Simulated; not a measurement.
MgO₂

Input

```
crystal:
  lattice:
    - [1.5838234698, 0.9144209066, 3.457370625]
    - [-1.5838234698, 0.9144209066, 3.457370625]
    - [0.0, -1.8288418132, 3.457370625]
  atoms:
    - { symbol: Mg, position: [0.0, 0.0, 0.0] }
    - { symbol: O, position: [0.4291433728, 0.4291433728, 0.4291433728] }
    - { symbol: O, position: [0.5708566272, 0.5708566272, 0.5708566272] }
basis:
  ecutwfc: 420
kpoints:
  mp_grid: { grid: [12, 12, 12] }
hamiltonian:
  xc: pbesol
scf:
  occupations: { method: gaussian, width: 0.05 }
output:
  forces: true
  stress: true
  eigenvalues: true
  write_density: true
  write_potential: true
  elf: true
  volumetric_format: npy
```

Run with:

```sh
dft run input.yaml --threads 1 --pin off --max-ram 2560MiB --backend cpu --events-out ev --progress --plain --runs-dir out
```

Below, planes, directions and counts refer to the conventional cell (a = 3.17 Å, b = 3.17 Å, c = 10.37 Å, α = 90.00°, β = 90.00°, γ = 120.00°).

Space group R-3m; a cell that goes back to a database of computed crystals (as listed there, or changed since), not necessarily the ambient phase.

The calculation used DFT PBEsol, scalar-relativistic, plane waves, PAW.

**What can the converged valence pseudo-density and electron localisation function tell about the bonding?**

O–O (1.47 Å): ρ at the midpoint is about 1.8 e/Å³; the ELF peaks at about 0.70 between the atoms.

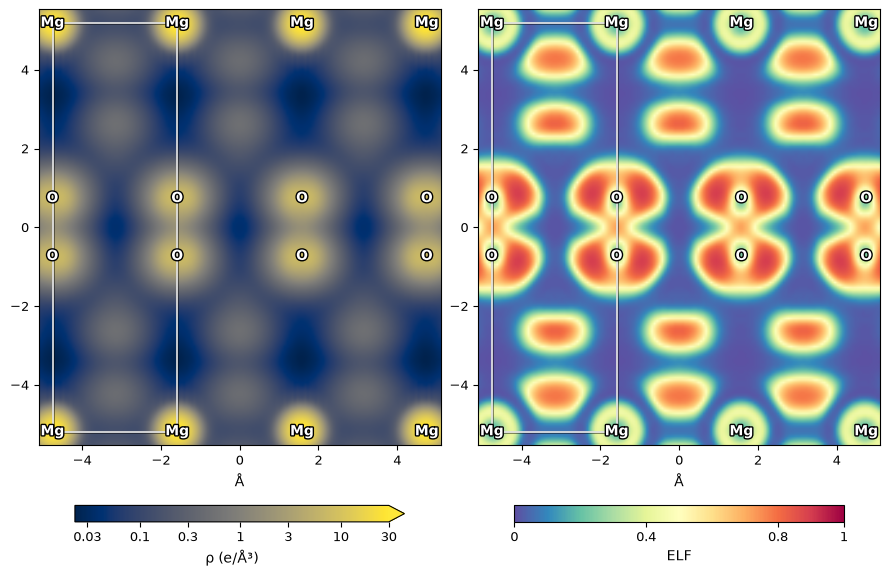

Computed valence pseudo-density and electron localisation function on the (010) plane of the conventional cell, in this order. Atoms just off the plane (Mg, 0.9 Å away and O, 0.9 Å away) can leave unmarked features too.

The density is the valence pseudo-density of a PAW calculation; it isn't the true density close to the nuclei.

The PBEsol single point behind this (3 atoms in its input) took 3.8 s of wall time on one thread of Intel Xeon Platinum 8488C (Sapphire Rapids), with a peak memory of 0.41 GiB. The host was shared, and the program was a development build.
